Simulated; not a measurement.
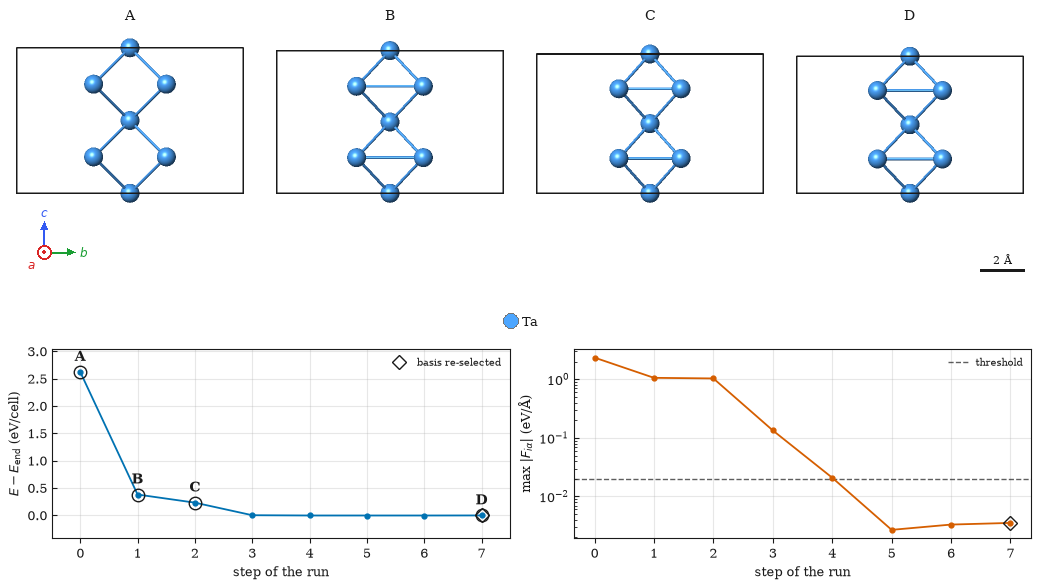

Frames of a relaxation of a wire of composition Ta, marked on the history of the run. The picture is a ball-and-stick view of the 2 repeat of the cell, with the vacuum cut short, seen along the a axis.

Case: wire along [0 0 1], 5 atoms a period.

These are results of DFT PBE, scalar-relativistic, plane waves, PAW, not measurements.

Input
```yaml
crystal:
  lattice:
    - [12.3, 0.0, 0.0]
    - [0.0, 12.6, 0.0]
    - [0.0, 0.0, 3.3187896401]
  atoms:
    - { symbol: Ta, position: [0.5, 0.5, 0.0] }
    - { symbol: Ta, position: [0.365089852, 0.3683019984, 0.5] }
    - { symbol: Ta, position: [0.365089852, 0.6316980016, 0.5] }
    - { symbol: Ta, position: [0.634910148, 0.3683019984, 0.5] }
    - { symbol: Ta, position: [0.634910148, 0.6316980016, 0.5] }
basis:
  ecutwfc: 420
kpoints:
  mp_grid: { grid: [1, 1, 16] }
hamiltonian:
  xc: pbe
scf:
  occupations: { method: gaussian, width: 0.05 }
output:
  forces: true
  stress: true
  eigenvalues: true
  populations: true
  write_density: true
  write_potential: true
  elf: true
  volumetric_format: npy
relax:
  adjacent_minimum: "off"
  f_tol: 0.02
  max_steps: 45
  cell: { fix: [a, b, alpha, beta, gamma], stress_tol: 0.03 }
```

Launched with:
```bash
dft run input.yaml --threads 4 --pin off --max-ram 11264MiB --backend cpu --events-out ev --progress --plain --runs-dir out
```

Describe the path.

Answer. The largest moves, 0.25 Å, are those of Ta2, Ta3, Ta4 and Ta5. Along the periodic axis the drawn cell goes c 6.638 → 6.251 Å (−5.8 %). Among the contacts that change: Ta2–Ta4 3.319 → 2.956 Å, Ta2–Ta3 3.319 → 2.967 Å, Ta1–Ta2 2.874 → 2.613 Å, Ta1–Ta1 3.319 → 3.126 Å. Among the angles between lasting bonds that change: Ta1–Ta2–Ta1 70.5° → 73.5°. Over 6 accepted moves (7 points after the start) the energy falls by 2.625 eV per cell of the calculation. The largest force component goes from 2.3 to 0.0035 eV/Å. The SCF was repeated once at an unchanged geometry on a basis and grid sized afresh for the cell, which shifted the energy by 1.1 meV per cell of the calculation at most. Cost: 37 s on 4 threads of Arm Neoverse V1 (shared host), peak memory 0.88 GiB. Energy changes below include the shifts from bases selected anew. From step 0 to 1: Ta atoms move most (0.19 Å), energy −2.242 eV per cell of the calculation. From step 1 to 2: Ta atoms move most (0.15 Å), energy −0.148 eV per cell of the calculation. From step 2 to 7: Ta atoms move most (0.09 Å), energy −0.234 eV per cell of the calculation.

Limits of the set-up: the k-point mesh may be coarse for a cell with partly filled bands.
